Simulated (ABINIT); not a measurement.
Geometry relaxation, with input and output: HfO$_{2}$ (part 3 of 3)

Continued. System: HfO$_{2}$ (3 atoms in the cell). Method: Kohn-Sham DFT of a periodic cell, LDA, PseudoDojo NC SR LDA v0.4.1 standard, no spin polarisation (ABINIT 10.8.3); cutoff 1142.88 eV, 7×7×7 k-mesh, fermi-dirac of 0.05 eV. The structure derives from an entry of the Crystallography Open Database.

Geometry of the input (Å; fractional positions):
```
0.0000  2.5575  2.5575
2.5575  0.0000  2.5575
2.5575  2.5575  0.0000
Hf 0.0000  0.0000  0.0000
O  0.7500  0.7500  0.7500
O  0.2500  0.2500  0.2500
```

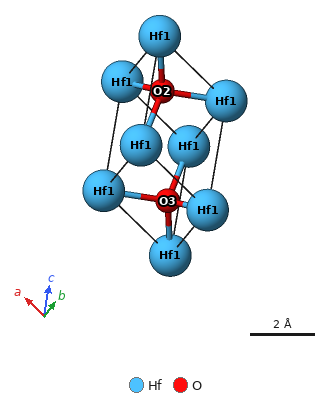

Fig. 1: The geometry at step 2 of the log (ball-and-stick view of the cell of the calculation, seen at an oblique angle; atoms are numbered from 1 in the order of the input).

### Log, continued
```
 Cartesian coordinates (xcart) [bohr]
 -4.69281526373241E-32  4.69281526373241E-32 -4.69281526373241E-32
  7.03287729865944E+00  7.03287729865944E+00  7.03287729865944E+00
  2.34429243288648E+00  2.34429243288648E+00  2.34429243288648E+00
 Reduced coordinates (xred)
  5.00451138038508E-33 -1.50135341411552E-32  5.00451138038508E-33
  7.50000000000000E-01  7.50000000000000E-01  7.50000000000000E-01
  2.50000000000000E-01  2.50000000000000E-01  2.50000000000000E-01
 Cartesian forces (fcart) [Ha/bohr]; max,rms= 0.00000E+00 0.00000E+00 (free atoms)
 -0.00000000000000E+00 -0.00000000000000E+00 -0.00000000000000E+00
 -0.00000000000000E+00 -0.00000000000000E+00 -0.00000000000000E+00
 -0.00000000000000E+00 -0.00000000000000E+00 -0.00000000000000E+00
 Gradient of E wrt nuclear positions in reduced coordinates (gred)
  0.00000000000000E+00  0.00000000000000E+00  0.00000000000000E+00
  0.00000000000000E+00  0.00000000000000E+00  0.00000000000000E+00
  0.00000000000000E+00  0.00000000000000E+00  0.00000000000000E+00
 Scale of Primitive Cell (acell) [bohr]
  6.63066030551336E+00  6.63066030551336E+00  6.63066030551336E+00
 Real space primitive translations (rprimd) [bohr]
  0.00000000000000E+00  4.68858486577296E+00  4.68858486577296E+00
  4.68858486577296E+00  0.00000000000000E+00  4.68858486577296E+00
  4.68858486577296E+00  4.68858486577296E+00  0.00000000000000E+00
 Unitary Cell Volume (ucvol) [Bohr^3]=  2.06136709743805E+02
 Angles (23,13,12)= [degrees]
  6.00000000000000E+01  6.00000000000000E+01  6.00000000000000E+01
 Lengths [Bohr]
  6.63066030551336E+00  6.63066030551336E+00  6.63066030551336E+00
 Stress tensor in cartesian coordinates (strten) [Ha/bohr^3]
  9.15453537534555E-07  0.00000000000000E+00  0.00000000000000E+00
  0.00000000000000E+00  9.15453537541494E-07  0.00000000000000E+00
  0.00000000000000E+00  0.00000000000000E+00  9.15453537541494E-07
 Total energy (etotal) [Ha]= -8.97102415522574E+01

 Difference of energy with previous step (new-old):
           Absolute (Ha)=-8.90376E-06
           Relative     =-9.92502E-08

--- Iteration: ( 5/50) Internal Cycle: (1/1)
--------------------------------------------------------------------------------

---SELF-CONSISTENT-FIELD CONVERGENCE--------------------------------------------

--- !BeginCycle
iteration_state: {dtset: 1, itime: 5, icycle: 1, }
solver: {iscf: 7, nstep: 80, nline: 4, wfoptalg: 0, }
tolerances: {tolvrs: 1.00E-12, }
...

     iter   Etot(hartree)      deltaE(h)  residm     vres2
 ETOT  1  -89.710241484837    -8.971E+01 9.040E-07 6.139E-04
 ETOT  2  -89.710241450191     3.465E-08 5.515E-07 6.600E-04
 ETOT  3  -89.710241558464    -1.083E-07 1.065E-06 1.970E-05
 ETOT  4  -89.710241560761    -2.298E-09 3.505E-07 5.920E-07
 ETOT  5  -89.710241560824    -6.247E-11 6.660E-07 1.815E-09
 ETOT  6  -89.710241560821     2.785E-12 2.785E-07 2.252E-11
 ETOT  7  -89.710241560819     2.146E-12 4.474E-07 7.547E-14

 At SCF step    7       vres2   =  7.55E-14 < tolvrs=  1.00E-12 =>converged.

 Cartesian components of stress tensor (hartree/bohr^3)
  sigma(1 1)=  3.11525444E-09  sigma(3 2)=  0.00000000E+00
  sigma(2 2)=  3.11525445E-09  sigma(3 1)=  0.00000000E+00
  sigma(3 3)=  3.11525446E-09  sigma(2 1)=  0.00000000E+00

--- !ResultsGS
iteration_state: {dtset: 1, itime: 5, icycle: 1, }
comment   : Summary of ground state results
lattice_vectors:
- [  0.0000000,   4.6884418,   4.6884418, ]
- [  4.6884418,   0.0000000,   4.6884418, ]
- [  4.6884418,   4.6884418,   0.0000000, ]
lattice_lengths: [   6.63046,    6.63046,    6.63046, ]
lattice_angles: [ 60.000,  60.000,  60.000, ] # degrees, (23, 13, 12)
lattice_volume:   2.0611784E+02
convergence: {deltae:  2.146E-12, res2:  7.547E-14, residm:  4.474E-07, diffor: null, }
etotal    :  -8.97102416E+01
entropy   :   0.00000000E+00
fermie    :   3.92594325E-01
cartesian_stress_tensor: # hartree/bohr^3
- [  3.11525444E-09,   0.00000000E+00,   0.00000000E+00, ]
- [  0.00000000E+00,   3.11525445E-09,   0.00000000E+00, ]
- [  0.00000000E+00,   0.00000000E+00,   3.11525446E-09, ]
pressure_GPa:  -9.1654E-05
xred      :
- [  5.0095E-33,  -1.5028E-32,   5.0095E-33, Hf]
- [  7.5000E-01,   7.5000E-01,   7.5000E-01,  O]
- [  2.5000E-01,   2.5000E-01,   2.5000E-01,  O]
cartesian_forces: # hartree/bohr
- [ -0.00000000E+00,  -0.00000000E+00,  -0.00000000E+00, ]
- [ -0.00000000E+00,  -0.00000000E+00,  -0.00000000E+00, ]
- [ -0.00000000E+00,  -0.00000000E+00,  -0.00000000E+00, ]
force_length_stats: {min:   0.00000000E+00, max:   0.00000000E+00, mean:   0.00000000E+00, }
...

 Integrated electronic density in atomic spheres:
 ------------------------------------------------
 Atom  Sphere_radius  Integrated_density
    1        2.00000          8.33090665
    2        2.00000          6.38436843
    3        2.00000          6.38436843

---OUTPUT-----------------------------------------------------------------------

 Cartesian coordinates (xcart) [bohr]
 -4.69732290758576E-32  4.69732290758576E-32 -4.69732290758576E-32
  7.03266264312152E+00  7.03266264312152E+00  7.03266264312152E+00
  2.34422088104051E+00  2.34422088104051E+00  2.34422088104051E+00
 Reduced coordinates (xred)
  5.00947131899619E-33 -1.50284139569886E-32  5.00947131899619E-33
  7.50000000000000E-01  7.50000000000000E-01  7.50000000000000E-01
  2.50000000000000E-01  2.50000000000000E-01  2.50000000000000E-01
 Cartesian forces (fcart) [Ha/bohr]; max,rms= 0.00000E+00 0.00000E+00 (free atoms)
 -0.00000000000000E+00 -0.00000000000000E+00 -0.00000000000000E+00
 -0.00000000000000E+00 -0.00000000000000E+00 -0.00000000000000E+00
 -0.00000000000000E+00 -0.00000000000000E+00 -0.00000000000000E+00
 Gradient of E wrt nuclear positions in reduced coordinates (gred)
  0.00000000000000E+00  0.00000000000000E+00  0.00000000000000E+00
  0.00000000000000E+00  0.00000000000000E+00  0.00000000000000E+00
  0.00000000000000E+00  0.00000000000000E+00  0.00000000000000E+00
 Scale of Primitive Cell (acell) [bohr]
  6.63045792633138E+00  6.63045792633138E+00  6.63045792633138E+00
 Real space primitive translations (rprimd) [bohr]
  0.00000000000000E+00  4.68844176208101E+00  4.68844176208101E+00
  4.68844176208101E+00  0.00000000000000E+00  4.68844176208101E+00
  4.68844176208101E+00  4.68844176208101E+00  0.00000000000000E+00
 Unitary Cell Volume (ucvol) [Bohr^3]=  2.06117835376780E+02
 Angles (23,13,12)= [degrees]
  6.00000000000000E+01  6.00000000000000E+01  6.00000000000000E+01
 Lengths [Bohr]
  6.63045792633138E+00  6.63045792633138E+00  6.63045792633138E+00
 Stress tensor in cartesian coordinates (strten) [Ha/bohr^3]
  3.11525444329774E-09  0.00000000000000E+00  0.00000000000000E+00
  0.00000000000000E+00  3.11525445023664E-09  0.00000000000000E+00
  0.00000000000000E+00  0.00000000000000E+00  3.11525446064498E-09
 Total energy (etotal) [Ha]= -8.97102415608189E+01

 Difference of energy with previous step (new-old):
           Absolute (Ha)=-8.56147E-09
           Relative     =-9.54347E-11

 At Broyd/MD step   5, gradients are converged :
  max grad (force/stress) = 3.1153E-07 < tolmxf= 2.0000E-05 ha/bohr (free atoms)

================================================================================

 ----iterations are completed or convergence reached----

 Mean square residual over all n,k,spin=   27.156E-10; max=  44.737E-08
 reduced coordinates (array xred) for    3 atoms
       0.000000000000     -0.000000000000      0.000000000000
       0.750000000000      0.750000000000      0.750000000000
       0.250000000000      0.250000000000      0.250000000000
 rms dE/dt=  0.0000E+00; max dE/dt=  0.0000E+00; dE/dt below (all hartree)
    1       0.000000000000      0.000000000000      0.000000000000
    2       0.000000000000      0.000000000000      0.000000000000
    3       0.000000000000      0.000000000000      0.000000000000

 cartesian coordinates (angstrom) at end:
    1     -0.00000000000000     0.00000000000000    -0.00000000000000
    2      3.72152480018404     3.72152480018404     3.72152480018404
    3      1.24050826672801     1.24050826672801     1.24050826672801

 cartesian forces (hartree/bohr) at end:
    1     -0.00000000000000    -0.00000000000000    -0.00000000000000
    2     -0.00000000000000    -0.00000000000000    -0.00000000000000
    3     -0.00000000000000    -0.00000000000000    -0.00000000000000
 frms,max,avg= 0.0000000E+00 0.0000000E+00   0.000E+00  0.000E+00  0.000E+00 h/b

 cartesian forces (eV/Angstrom) at end:
    1     -0.00000000000000    -0.00000000000000    -0.00000000000000
    2     -0.00000000000000    -0.00000000000000    -0.00000000000000
    3     -0.00000000000000    -0.00000000000000    -0.00000000000000
 frms,max,avg= 0.0000000E+00 0.0000000E+00   0.000E+00  0.000E+00  0.000E+00 e/A
 length scales=  6.630457926331  6.630457926331  6.630457926331 bohr
              =  3.508687230085  3.508687230085  3.508687230085 angstroms
 Fermi (or HOMO) energy (hartree) =   0.39259   Average Vxc (hartree)=  -0.48090
 Eigenvalues (hartree) for nkpt=  20  k points:
 kpt#   1, nband= 16, wtk=  0.00292, kpt=  0.0000  0.0000  0.0000 (reduced coord)
  -1.91870   -0.76269   -0.76269   -0.76269   -0.37989   -0.24969    0.09872    0.09872
   0.09872    0.28844    0.28844    0.28844    0.45546    0.45546    0.54094    0.72470
      occupation numbers for kpt#   1
   2.00000    2.00000    2.00000    2.00000    2.00000    2.00000    2.00000    2.00000
   2.00000    2.00000    2.00000    2.00000    0.00000    0.00000    0.00000    0.00000
 prteigrs : prtvol=0 or 1, do not print more k-points.

--- !EnergyTerms
iteration_state     : {dtset: 1, itime: 5, icycle: 1, }
comment             : Components of total free energy in Hartree
kinetic             :  3.69531595635409E+01
hartree             :  1.32216816838396E+01
xc                  : -2.25458326111786E+01
Ewald energy        : -6.93059976556454E+01
psp_core            :  4.01590526344348E+00
local_psp           : -4.91394881950092E+01
non_local_psp       : -2.90966960980970E+00
internal            : -8.97102415608189E+01
'-kT*entropy'       :  1.87991019907061E-15
total_energy        : -8.97102415608189E+01
total_energy_eV     : -2.44114003333170E+03
band_energy         : -7.32109696017073E+00
...

 Cartesian components of stress tensor (hartree/bohr^3)
  sigma(1 1)=  3.11525444E-09  sigma(3 2)=  0.00000000E+00
  sigma(2 2)=  3.11525445E-09  sigma(3 1)=  0.00000000E+00
  sigma(3 3)=  3.11525446E-09  sigma(2 1)=  0.00000000E+00

-Cartesian components of stress tensor (GPa)         [Pressure= -9.1654E-05 GPa]
- sigma(1 1)=  9.16539501E-05  sigma(3 2)=  0.00000000E+00
- sigma(2 2)=  9.16539503E-05  sigma(3 1)=  0.00000000E+00
- sigma(3 3)=  9.16539506E-05  sigma(2 1)=  0.00000000E+00

== END DATASET(S) ==============================================================
================================================================================

 -outvars: echo values of variables after computation  --------
            acell      6.6304579263E+00  6.6304579263E+00  6.6304579263E+00 Bohr
           etotal     -8.9710241561E+01
            fcart     -0.0000000000E+00 -0.0000000000E+00 -0.0000000000E+00
                      -0.0000000000E+00 -0.0000000000E+00 -0.0000000000E+00
                      -0.0000000000E+00 -0.0000000000E+00 -0.0000000000E+00
            rprim      0.0000000000E+00  7.0710678119E-01  7.0710678119E-01
                       7.0710678119E-01  0.0000000000E+00  7.0710678119E-01
                       7.0710678119E-01  7.0710678119E-01  0.0000000000E+00
           strten      3.1152544433E-09  3.1152544502E-09  3.1152544606E-09
                       0.0000000000E+00  0.0000000000E+00  0.0000000000E+00
           xangst     -2.4857162333E-32  2.4857162333E-32 -2.4857162333E-32
                       3.7215248002E+00  3.7215248002E+00  3.7215248002E+00
                       1.2405082667E+00  1.2405082667E+00  1.2405082667E+00
             xred      5.0094713190E-33 -1.5028413957E-32  5.0094713190E-33
                       7.5000000000E-01  7.5000000000E-01  7.5000000000E-01
                       2.5000000000E-01  2.5000000000E-01  2.5000000000E-01
 Calculation completed.
```

### Trajectory as extended XYZ (Å, eV, eV/Å), 5 frames, from step=0 to step=4
```
3
Lattice="0.0000 2.5575 2.5575 2.5575 0.0000 2.5575 2.5575 2.5575 0.0000" Properties=species:S:1:pos:R:3:forces:R:3 step=0 energy=-2440.92375
Hf    0.0000    0.0000    0.0000    0.0000   0.0000   0.0000
O     3.8363    3.8363    3.8363    0.0000   0.0000   0.0000
O     1.2788    1.2788    1.2788    0.0000   0.0000   0.0000
3
Lattice="0.0000 2.5002 2.5002 2.5002 0.0000 2.5002 2.5002 2.5002 0.0000" Properties=species:S:1:pos:R:3:forces:R:3 step=1 energy=-2441.12538
Hf    0.0000    0.0000    0.0000    0.0000   0.0000   0.0000
O     3.7503    3.7503    3.7503    0.0000   0.0000   0.0000
O     1.2501    1.2501    1.2501    0.0000   0.0000   0.0000
3
Lattice="0.0000 2.4786 2.4786 2.4786 0.0000 2.4786 2.4786 2.4786 0.0000" Properties=species:S:1:pos:R:3:forces:R:3 step=2 energy=-2441.13979
Hf    0.0000    0.0000    0.0000    0.0000   0.0000   0.0000
O     3.7179    3.7179    3.7179    0.0000   0.0000   0.0000
O     1.2393    1.2393    1.2393    0.0000   0.0000   0.0000
3
Lattice="0.0000 2.4811 2.4811 2.4811 0.0000 2.4811 2.4811 2.4811 0.0000" Properties=species:S:1:pos:R:3:forces:R:3 step=3 energy=-2441.14003
Hf    0.0000    0.0000    0.0000    0.0000   0.0000   0.0000
O     3.7216    3.7216    3.7216    0.0000   0.0000   0.0000
O     1.2405    1.2405    1.2405    0.0000   0.0000   0.0000
3
Lattice="0.0000 2.4810 2.4810 2.4810 0.0000 2.4810 2.4810 2.4810 0.0000" Properties=species:S:1:pos:R:3:forces:R:3 step=4 energy=-2441.14003
Hf    0.0000    0.0000    0.0000    0.0000   0.0000   0.0000
O     3.7215    3.7215    3.7215    0.0000   0.0000   0.0000
O     1.2405    1.2405    1.2405    0.0000   0.0000   0.0000
```

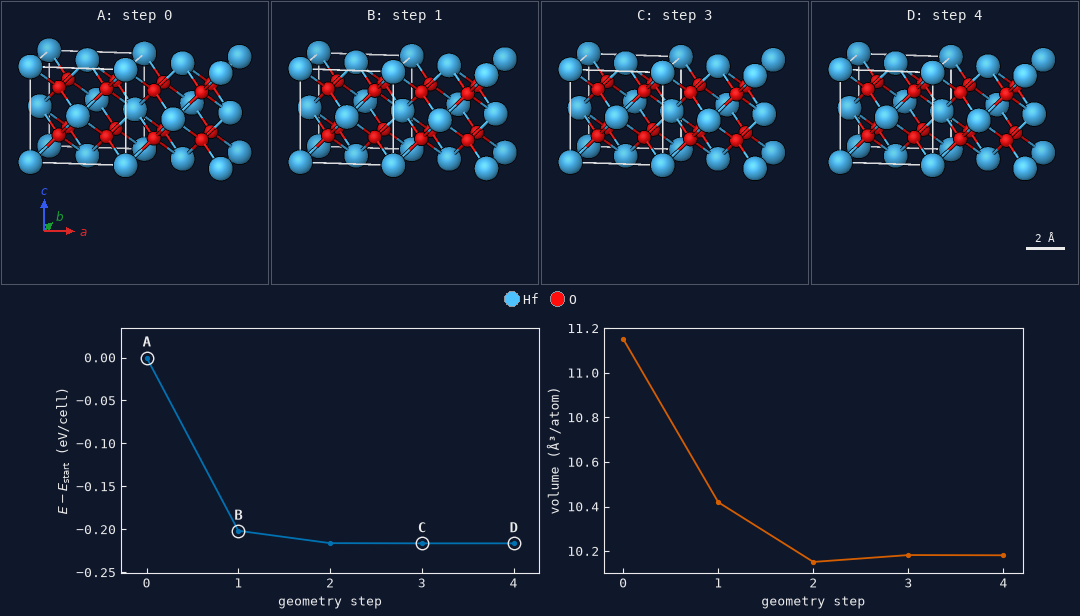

Fig. 2: Frames of the relaxation (ball-and-stick view of the cell 4 times as large as that of the calculation, set on its symmetry axes, repeated 2 × 1 × 1, seen slightly off an axis) above the curves, on which the letters mark them (steps are counted from 0).

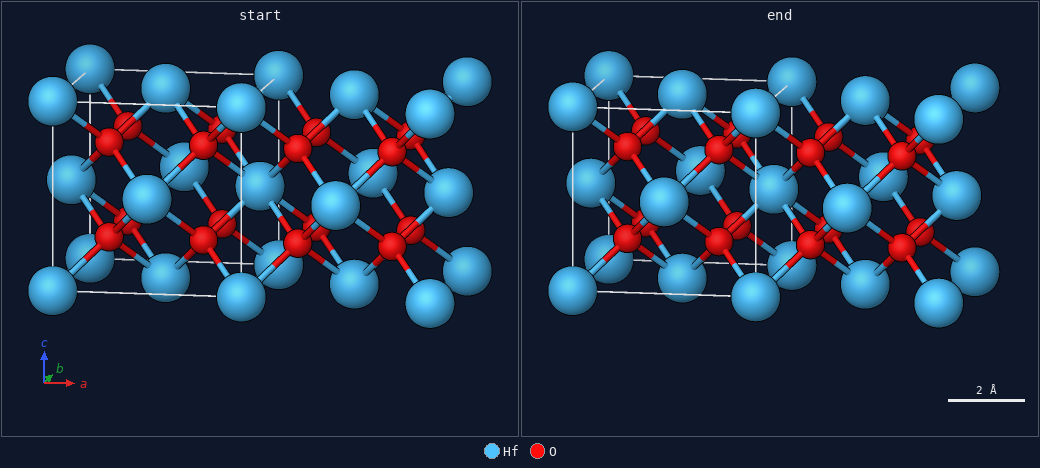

Fig. 3: Before (left) and after (right) the relaxation, at one scale (ball-and-stick view of the cell 4 times as large as that of the calculation, set on its symmetry axes, repeated 2 × 1 × 1, seen slightly off an axis). Over 4 geometry steps the energy falls by 0.216 eV per cell of the calculation. All forces vanish by symmetry, so only the cell relaxes. The atoms keep their places relative to the cell (all moves are under 0.005 Å). Cell: a = b = c 5.115 → 4.962 Å (−3.0 %). Volume −8.7 %. Among the contacts that change: Hf1–O2 2.215 → 2.149 Å. The space group stays Fm-3m (No. 225). (Atoms are counted from 1 in the order of the input.)

A run of the LDA cell relaxation behind this (3 atoms in its input) needed 48 s of wall time on 4 MPI ranks of Arm Neoverse V2. Command: `mpirun --bind-to none -np 4 abinit run.abi > log 2>&1`. The host was shared with other jobs, which can slow a run.
